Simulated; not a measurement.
# YS (Fm-3m): equation of state

How stiff is YS in PBE, and what volume does it want? The cell is scaled to several volumes.

Program: an electronic-structure code. These are calculated values, not measurements. Logs are shortened: lines on timing, memory, paths and dates and some standing lists are left out, and cuts for length are marked.

## 1. Starting point

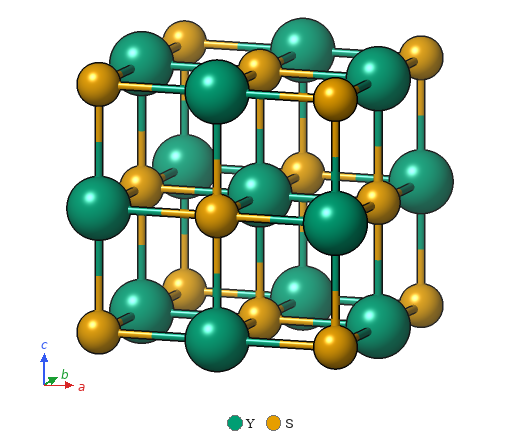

The structure, seen slightly off an axis (yttrium teal, sulfur amber).

## 2. Single point, PBE, 19.41 Å³/atom (volume scaled by 0.94)

Input file input.yaml:

```yaml
crystal:
  lattice:
    - [0.0, 2.6876414272, 2.6876414272]
    - [2.6876414272, 0.0, 2.6876414272]
    - [2.6876414272, 2.6876414272, 0.0]
  atoms:
    - { symbol: "Y", position: [0.5, 0.5, 0.5] }
    - { symbol: S, position: [0.0, 0.0, 0.0] }
hamiltonian:
  xc: pbe
  pseudopotentials: { kind: paw }
kpoints:
  mp_grid: { grid: [8, 8, 8] }
scf:
  occupations: { method: fermi_dirac, width: 0.05 }
output:
  forces: true
  stress: true
  eigenvalues: true
```

Potentials or basis: built-in PAW.

The run is started by

```bash
> dft run input.yaml --threads 2 --pin off --max-ram 5120MiB --backend cpu --events-out ev --progress --plain --runs-dir out
```

The log of the run:

```text
Warning: RAYON_NUM_THREADS=2 ignored (pool sized by the plan → 2); use --threads N
Engine: dft, aarch64-unknown-linux-gnu
Pseudopotentials: kind: paw
Pseudopotential: Y, paw, valence charge 11, recommended cutoff 420 eV (normal), Y.paw
Pseudopotential: S, paw, valence charge 6, recommended cutoff 420 eV (normal), S.paw
Functional definition: PBE
  parameter kappa = 0.804
  parameter beta = 0.06672455060314922
  exchange = pbe_x(kappa = kappa, mu = beta*pi^2/3)
  correlation = pbe_c(beta = beta)
Crystal: 2 atoms, lattice volume = 38.828 Å³
Basis set: ecut = 420 eV, 749 PW (Γ), exchange–correlation on 54×54×54 points (8 copies of the dense FFT grid, shifted against one another)
Bands: 13, of which v1, the nominal top of the filled ones, is band 9 counted from 1 (8 counted from 0)
Symmetry: 48 space group operations
Space group: Fm-3m (ITA 225), of the structure as read, at distance tolerance 3.4e-5 Å
k-points: 29 of 512
Non-local potential: Y, projectors of the file, l = 0: 3, l = 1: 2, l = 2: 2, l = 3: 1
Non-local potential: S, projectors of the file, l = 0: 2, l = 1: 2, l = 2: 2
PAW form: soft (Blöchl's): semilocal exchange-correlation on the pseudo side does not see the compensation charge
PAW one-centre angular grid: Y, 590 points (default); XC on 64 Gauss nodes
PAW one-centre angular grid: S, 110 points (default); XC on 64 Gauss nodes
Initial density: superposition of atomic densities (neutral atoms: chi_scale 0, normalization atom), corrected by the library's trained network
Initial wavefunctions: pseudopotential atomic-orbital guess
Functional: x = pbe(κ = 0.804, μ = 0.2195149727645171), c = pbe(β = 0.06672455060314922)
SCF iter   1: F=—  HF=-4754.690783 eV  |F-HF|=—  |Δ(HF+E_count)|=         —  Δρ=9.63e-4  dr2=3.41e-4  ethr=1.77e-3  ⟨swp⟩=5.8  Hψ=2127  notcnv=0
preconditioner: auto → Kerker (q_TF=auto, 2.377 Å⁻¹)  [metal: Δε(μ)=0.034 eV  Ē_g=9.705 eV  σ=0.050 eV  W_gap=0.16  n_scr=14 (ndim 8)  ℏωp=17.9 eV  f_vac=0.000  D(μ)=1.11/eV (n_scr^D=8)]
SCF iter   2: F=—  HF=-4754.688983 eV  |F-HF|=—  |Δ(HF+E_count)|=   1.80e-3  Δρ=3.58e-4  dr2=2.15e-5  ethr=2.01e-6  ⟨swp⟩=2.1  Hψ=838  notcnv=0
SCF iter   3: F=—  HF=-4754.689029 eV  |F-HF|=—  |Δ(HF+E_count)|=   4.67e-5  Δρ=1.93e-4  dr2=5.96e-6  ethr=1.27e-7  ⟨swp⟩=2.2  Hψ=621  notcnv=0
SCF iter   4: F=—  HF=-4754.689063 eV  |F-HF|=—  |Δ(HF+E_count)|=   3.42e-5  Δρ=2.67e-5  dr2=2.18e-7  ethr=3.51e-8  ⟨swp⟩=2.0  Hψ=625  notcnv=0
iter 5 did not close the SCF: its close was put off for the readings that it lacked (scf_convergence_deferred on its scf_iter line)
SCF iter   5: F=-4754.689064 eV  HF=-4754.689064 eV  |F-HF|=4.33e-9  |Δ(HF+E_count)|=   1.89e-7  Δρ=4.91e-6  dr2=9.08e-9  ethr=1.28e-9  ⟨swp⟩=2.3  Hψ=543  notcnv=0
SCF iter   6: F=-4754.689064 eV  HF=-4754.689064 eV  |F-HF|=3.82e-11  |Δ(HF+E_count)|=   4.64e-9  Δρ=1.19e-6  dr2=6.25e-10  ethr=5.34e-11  ⟨swp⟩=2.2  Hψ=1172  notcnv=0
SCF 1 converged in 6 iterations: F = -4754.689064 eV  dr2 = 6.25e-10
SCF converged after 6 iterations
Free energy (F): -4754.689064 eV
Harris-Foulkes:  -4754.689064 eV  (|F-HF|=3.82e-11)
Internal energy: -4754.679853 eV  (E = F + TS)
E sigma→0 (E₀):  -4754.684458 eV
Entropy (-TS):   -0.009211 eV (-4.605 meV/atom)
Fermi energy:    13.297666 eV
--- Per-component energies (eV) ---
  E_band       = -61.384261
  E_kinetic    = 420.319501
  E_local      = -582.268393  (includes V_loc(G=0)·N_el)
  E_nonlocal   = 78.075411
  E_hartree    = 186.511539
  E_xc         = -274.550262
  E_vxc        = -292.125743  (∫ρ·V_xc dr)
  E_paw        = -3425.943482  (= ΣΔE_a)
  E_vpaw       = -58.408374  (= ΣTr[D̂ρ^β])
  E_aug_tail   = 0.000005  (compensation charges beyond the density's cutoff)
  E_ewald      = -1156.824170
  E_smearing   = -0.009211  (= −TS)
  E_closure    = -0.000000  (closes the sum)
  Σ components = -4754.689064   (vs F -4754.689064, Δ=0.00e0)
--- Forces (eV/Å), atoms counted from 1 ---
  atom   1  Y      0.00000000    -0.00000000     0.00000000
  atom   2  S     -0.00000000     0.00000000    -0.00000000
  max |Σ_I F_I| component: 2.38e-29 eV/Å
--- Stress (GPa, compression-positive) ---
        9.706925       0.000000       0.000000
        0.000000       9.706925      -0.000000
       -0.000000      -0.000000       9.706925
  P = ⅓ Tr σ = 9.7069 GPa (97.069 kbar)
--- Band table (eV; the first three rows and the last of 29) ---
  k-point 0: bands = ["-29.8478", "-9.7922", "-9.7922", "-9.7922", "-2.0286", "9.8903", "9.8903", "9.8903", "13.0737", "13.0737", "13.0737", "13.9709", "13.9709"]
  k-point 1: bands = ["-29.8419", "-9.8834", "-9.7981", "-9.7981", "-1.8235", "9.0426", "9.4175", "9.4175", "13.2674", "13.4044", "13.4044", "14.7446", "14.7446"]
  k-point 2: bands = ["-29.8276", "-10.0916", "-9.8122", "-9.8122", "-1.3113", "7.5828", "8.6297", "8.6297", "13.6575", "14.2583", "14.2583", "16.5007", "16.5007"]
  k-point 28: bands = ["-29.7946", "-10.0752", "-10.0752", "-9.9955", "-1.0310", "7.6915", "8.0253", "8.0253", "14.2053", "14.2053", "16.3619", "17.0805", "17.4745"]
```

It took 0.55 s on 2 threads of Arm Neoverse V2, shared host; peak memory 0.29 GiB.

What came out:

```yaml
Free_energy: -4754.6891 eV
Pressure: 9.7 GPa
Band_gap_on_the_k_mesh: none (metal or under the smearing width)
```

Caveat: an odd number of electrons without spin polarisation forces a metal; a magnetic or distorted state may lie lower.

## 3. Single point, PBE, 19.83 Å³/atom (volume scaled by 0.96)

input.yaml: that of step 2 with these lines changed.

```diff
@@ -2,5 +2,5 @@
   lattice:
-    - [0.0, 2.6876414272, 2.6876414272]
-    - [2.6876414272, 0.0, 2.6876414272]
-    - [2.6876414272, 2.6876414272, 0.0]
+    - [0.0, 2.7065691031, 2.7065691031]
+    - [2.7065691031, 0.0, 2.7065691031]
+    - [2.7065691031, 2.7065691031, 0.0]
   atoms:
```

Potentials or basis: built-in PAW.

The run is started by

```bash
> dft run input.yaml --threads 2 --pin off --max-ram 5120MiB --backend cpu --events-out ev --progress --plain --runs-dir out
```

Run time: 0.55 s. Hardware: 2 threads of Arm Neoverse V2, shared host; peak memory 0.28 GiB.

It converged, with:

```yaml
Free_energy: -4754.7320 eV
Pressure: 7.0 GPa
Band_gap_on_the_k_mesh: none (metal or under the smearing width)
```

Caveat: an odd number of electrons without spin polarisation forces a metal; a magnetic or distorted state may lie lower.

## 4. Single point, PBE, 20.24 Å³/atom (volume scaled by 0.98)

input.yaml: that of step 3 with these lines changed.

```diff
@@ -2,5 +2,5 @@
   lattice:
-    - [0.0, 2.7065691031, 2.7065691031]
-    - [2.7065691031, 0.0, 2.7065691031]
-    - [2.7065691031, 2.7065691031, 0.0]
+    - [0.0, 2.7252356868, 2.7252356868]
+    - [2.7252356868, 0.0, 2.7252356868]
+    - [2.7252356868, 2.7252356868, 0.0]
   atoms:
@@ -19 +19,5 @@
   eigenvalues: true
+  write_density: true
+  write_potential: true
+  elf: true
+  volumetric_format: npy
```

The run is started by

```bash
> dft run input.yaml --threads 2 --pin off --max-ram 5120MiB --backend cpu --events-out ev --progress --plain --runs-dir out
```

It took 0.68 s on 2 threads of Arm Neoverse V2, shared host; peak memory 0.29 GiB.

The run converged. Its results:

- Free energy: -4754.7617 eV
- Pressure: 4.6 GPa
- Band gap on the k mesh: none (metal or under the smearing width)

Caveat: an odd number of electrons without spin polarisation forces a metal; a magnetic or distorted state may lie lower.

## 5. Single point, PBE, 20.65 Å³/atom

Input file input.yaml:

```yaml
crystal:
  lattice:
    - [0.0, 2.74365, 2.74365]
    - [2.74365, 0.0, 2.74365]
    - [2.74365, 2.74365, 0.0]
  atoms:
    - { symbol: "Y", position: [0.5, 0.5, 0.5] }
    - { symbol: S, position: [0.0, 0.0, 0.0] }
hamiltonian:
  xc: pbe
  pseudopotentials: { kind: paw }
kpoints:
  mp_grid: { grid: [8, 8, 8] }
scf:
  occupations: { method: fermi_dirac, width: 0.05 }
output:
  forces: true
  stress: true
  eigenvalues: true
```

The run is started by

```bash
> dft run input.yaml --threads 2 --pin off --max-ram 5120MiB --backend cpu --events-out ev --progress --plain --runs-dir out
```

Wall time 0.53 s (2 threads of Arm Neoverse V2, shared host); peak memory 0.29 GiB.

It converged, with:

| Item | Value |
| --- | --- |
| Free energy | -4754.7795 eV |
| Pressure | 2.4 GPa |
| Band gap on the k mesh | none (metal or under the smearing width) |

Caveat: an odd number of electrons without spin polarisation forces a metal; a magnetic or distorted state may lie lower.

## 6. Single point, PBE, 21.07 Å³/atom (volume scaled by 1.02)

input.yaml: that of step 5 with these lines changed.

```diff
@@ -2,5 +2,5 @@
   lattice:
-    - [0.0, 2.74365, 2.74365]
-    - [2.74365, 0.0, 2.74365]
-    - [2.74365, 2.74365, 0.0]
+    - [0.0, 2.7618203971, 2.7618203971]
+    - [2.7618203971, 0.0, 2.7618203971]
+    - [2.7618203971, 2.7618203971, 0.0]
   atoms:
```

Potentials or basis: built-in PAW.

The run is started by

```bash
> dft run input.yaml --threads 2 --pin off --max-ram 5120MiB --backend cpu --events-out ev --progress --plain --runs-dir out
```

The log of the run:

```text
Warning: RAYON_NUM_THREADS=2 ignored (pool sized by the plan → 2); use --threads N
[... 9 set-up lines as earlier in the session ...]
Crystal: 2 atoms, lattice volume = 42.132 Å³
Basis set: ecut = 420 eV, 869 PW (Γ), exchange–correlation on 54×54×54 points (8 copies of the dense FFT grid, shifted against one another)
Bands: 13, of which v1, the nominal top of the filled ones, is band 9 counted from 1 (8 counted from 0)
[... 1 set-up line as earlier in the session ...]
Space group: Fm-3m (ITA 225), of the structure as read, at distance tolerance 3.5e-5 Å
k-points: 29 of 512
[... 8 set-up lines as earlier in the session ...]
SCF iter   1: F=—  HF=-4754.788633 eV  |F-HF|=—  |Δ(HF+E_count)|=         —  Δρ=8.61e-4  dr2=3.35e-4  ethr=1.77e-3  ⟨swp⟩=5.7  Hψ=2104  notcnv=0
preconditioner: auto → Kerker (q_TF=auto, 2.345 Å⁻¹)  [metal: Δε(μ)=0.027 eV  Ē_g=9.289 eV  σ=0.050 eV  W_gap=0.13  n_scr=14 (ndim 8)  ℏωp=17.2 eV  f_vac=0.000  D(μ)=1.13/eV (n_scr^D=8)]
SCF iter   2: F=—  HF=-4754.786539 eV  |F-HF|=—  |Δ(HF+E_count)|=   2.09e-3  Δρ=4.59e-4  dr2=1.17e-4  ethr=1.97e-6  ⟨swp⟩=2.3  Hψ=881  notcnv=0
SCF iter   3: F=—  HF=-4754.786546 eV  |F-HF|=—  |Δ(HF+E_count)|=   6.53e-6  Δρ=3.02e-4  dr2=4.55e-5  ethr=6.87e-7  ⟨swp⟩=1.0  Hψ=376  notcnv=0
SCF iter   4: F=—  HF=-4754.786568 eV  |F-HF|=—  |Δ(HF+E_count)|=   2.20e-5  Δρ=7.81e-5  dr2=1.31e-6  ethr=2.68e-7  ⟨swp⟩=2.0  Hψ=502  notcnv=0
SCF iter   5: F=—  HF=-4754.786572 eV  |F-HF|=—  |Δ(HF+E_count)|=   3.94e-6  Δρ=4.47e-5  dr2=1.28e-6  ethr=7.70e-9  ⟨swp⟩=2.0  Hψ=510  notcnv=0
SCF iter   6: F=—  HF=-4754.786571 eV  |F-HF|=—  |Δ(HF+E_count)|=   3.29e-7  Δρ=1.56e-5  dr2=1.77e-7  ethr=7.53e-9  ⟨swp⟩=2.2  Hψ=458  notcnv=0
SCF iter   7: F=-4754.786571 eV  HF=-4754.786571 eV  |F-HF|=1.87e-8  |Δ(HF+E_count)|=   4.82e-8  Δρ=5.67e-6  dr2=2.38e-8  ethr=5.88e-10  ⟨swp⟩=4.1  Hψ=1115  notcnv=0
SCF 1 converged in 7 iterations: F = -4754.786571 eV  dr2 = 2.38e-8
SCF converged after 7 iterations
Free energy (F): -4754.786571 eV
Harris-Foulkes:  -4754.786571 eV  (|F-HF|=1.87e-8)
Internal energy: -4754.777028 eV  (E = F + TS)
E sigma→0 (E₀):  -4754.781800 eV
Entropy (-TS):   -0.009543 eV (-4.772 meV/atom)
Fermi energy:    12.220863 eV
--- Per-component energies (eV) ---
  E_band       = -80.954404
  E_kinetic    = 416.322202
  E_local      = -621.900493  (includes V_loc(G=0)·N_el)
  E_nonlocal   = 77.770570
  E_hartree    = 197.566914
  E_xc         = -273.046176
  E_vxc        = -290.100495  (∫ρ·V_xc dr)
  E_paw        = -3425.736700  (= ΣΔE_a)
  E_vpaw       = -58.179757  (= ΣTr[D̂ρ^β])
  E_aug_tail   = 0.000004  (compensation charges beyond the density's cutoff)
  E_ewald      = -1125.753350
  E_smearing   = -0.009543  (= −TS)
  E_closure    = 0.000000  (closes the sum)
  Σ components = -4754.786571   (vs F -4754.786571, Δ=0.00e0)
--- Forces (eV/Å), atoms counted from 1 ---
  atom   1  Y      0.00000000    -0.00000000     0.00000000
  atom   2  S     -0.00000000     0.00000000     0.00000000
  max |Σ_I F_I| component: 1.75e-29 eV/Å
--- Stress (GPa, compression-positive) ---
        0.398791      -0.000000       0.000000
       -0.000000       0.398791      -0.000000
       -0.000000      -0.000000       0.398791
  P = ⅓ Tr σ = 0.3988 GPa (3.988 kbar)
--- Band table (eV; the first three rows and the last of 29) ---
  k-point 0: bands = ["-31.2370", "-11.1745", "-11.1745", "-11.1745", "-2.8684", "8.7571", "8.7571", "8.7571", "12.0472", "12.0472", "12.0472", "12.8581", "12.8581"]
  k-point 1: bands = ["-31.2331", "-11.2374", "-11.1790", "-11.1790", "-2.7041", "7.9713", "8.3574", "8.3574", "12.1963", "12.3461", "12.3461", "13.5316", "13.5316"]
  k-point 2: bands = ["-31.2237", "-11.3832", "-11.1896", "-11.1896", "-2.2912", "6.6239", "7.6669", "7.6669", "12.5240", "13.1190", "13.1190", "15.0937", "15.0937"]
  k-point 28: bands = ["-31.2021", "-11.3789", "-11.3789", "-11.3176", "-2.0068", "6.7719", "6.9896", "6.9896", "13.0361", "13.0361", "14.9398", "15.5095", "15.9420"]
```

Wall time 0.56 s (2 threads of Arm Neoverse V2, shared host); peak memory 0.29 GiB.

What came out:

- Free energy: -4754.7866 eV
- Pressure: 0.4 GPa
- Band gap on the k mesh: none (metal or under the smearing width)

Caveat: an odd number of electrons without spin polarisation forces a metal; a magnetic or distorted state may lie lower.

## 7. Single point, PBE, 21.48 Å³/atom (volume scaled by 1.04)

input.yaml: that of step 6 with these lines changed.

```diff
@@ -2,5 +2,5 @@
   lattice:
-    - [0.0, 2.7618203971, 2.7618203971]
-    - [2.7618203971, 0.0, 2.7618203971]
-    - [2.7618203971, 2.7618203971, 0.0]
+    - [0.0, 2.7797547983, 2.7797547983]
+    - [2.7797547983, 0.0, 2.7797547983]
+    - [2.7797547983, 2.7797547983, 0.0]
   atoms:
```

The run is started by

```bash
> dft run input.yaml --threads 2 --pin off --max-ram 5120MiB --backend cpu --events-out ev --progress --plain --runs-dir out
```

Run time: 0.64 s. Hardware: 2 threads of Arm Neoverse V2, shared host; peak memory 0.29 GiB.

Results (log left out):

* Free energy: -4754.7840 eV
* Pressure: -1.4 GPa
* Band gap on the k mesh: none (metal or under the smearing width)

Caveat: an odd number of electrons without spin polarisation forces a metal; a magnetic or distorted state may lie lower.

## 8. Single point, PBE, 21.89 Å³/atom (volume scaled by 1.06)

input.yaml: that of step 7 with these lines changed.

```diff
@@ -2,5 +2,5 @@
   lattice:
-    - [0.0, 2.7797547983, 2.7797547983]
-    - [2.7797547983, 0.0, 2.7797547983]
-    - [2.7797547983, 2.7797547983, 0.0]
+    - [0.0, 2.7974607202, 2.7974607202]
+    - [2.7974607202, 0.0, 2.7974607202]
+    - [2.7974607202, 2.7974607202, 0.0]
   atoms:
@@ -19 +19,5 @@
   eigenvalues: true
+  write_density: true
+  write_potential: true
+  elf: true
+  volumetric_format: npy
```

The run is started by

```bash
> dft run input.yaml --threads 2 --pin off --max-ram 5120MiB --backend cpu --events-out ev --progress --plain --runs-dir out
```

Run time: 0.8 s. Hardware: 2 threads of Arm Neoverse V2, shared host; peak memory 0.29 GiB.

The run converged. Its results:

| Item | Value |
| --- | --- |
| Free energy | -4754.7727 eV |
| Pressure | -3.0 GPa |
| Band gap on the k mesh | none (metal or under the smearing width) |

Caveat: an odd number of electrons without spin polarisation forces a metal; a magnetic or distorted state may lie lower.

## 9. Equation of state, PBE

Potentials or basis: built-in PAW.

This step only gathers the single runs of the series.

What came out:

```
Equilibrium volume                      : 21.16 Å³/atom
Bulk modulus                            : 94 GPa
Pressure derivative of the bulk modulus : 4.3
```

Energy against volume, from the lowest point:
```
volume (Å³/atom)  energy (meV/atom)
          19.414              48.75
          19.827              27.28
          20.240              12.42
          20.653               3.53
          21.066               0.00
          21.479               1.30
          21.892               6.96
```

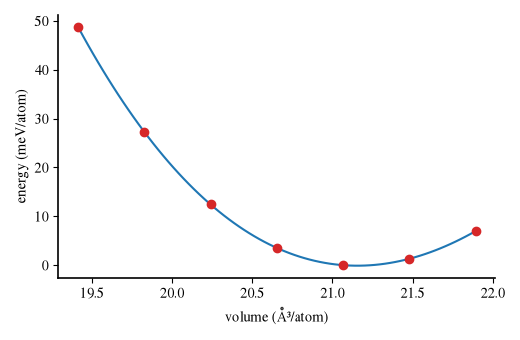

Energy against volume with the fitted curve.

PBE usually gives volumes a little too large and moduli too small. Zero-point motion and thermal expansion aren't in these numbers.
